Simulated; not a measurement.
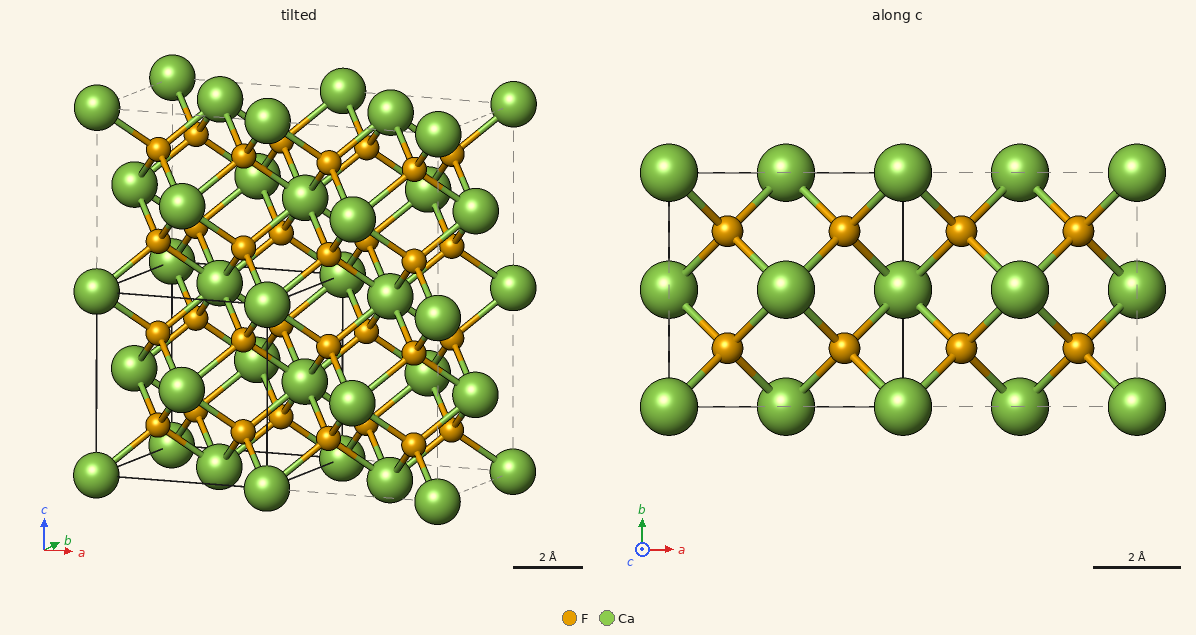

A ball-and-stick picture of a crystal structure, seen slightly off an axis and along the c axis. A 2×1×2 array of cells is drawn; the drawn cell (a repeat of the simulation cell) has the solid edges.

CaF$_{2}$, a = 5.44 Å, b = 5.44 Å, c = 5.44 Å, α = 89.71°, β = 90.00°, γ = 90.00°.

Results below were computed with an electronic-structure code, DFT r2SCAN, scalar-relativistic, plane waves, PAW; the settings were a 500 eV plane-wave basis, k-points about 0.25 Å⁻¹ apart, Gaussian smearing of 0.05 eV, no spin polarisation.

> Does it come out as a metal, or with a gap?

An insulator at this level, with a gap of 8.03 eV on the k-mesh (the true edges may lie between mesh points, so the gap can be somewhat smaller).

> How far is the cell from zero pressure?

The computed pressure is 0.0 GPa, close to zero.

The initial geometry was a structure as deposited in the Crystallography Open Database. The cell was then strained or its atoms displaced on purpose. The program was used for an electronic-structure calculation on it.

Timing: the r2SCAN single point behind this (3 atoms in its input) took 8.4 s (wall time) on one thread of Arm Neoverse V2, with a peak memory of 0.45 GiB. The host was shared, so the time is rough. The program was a development build.
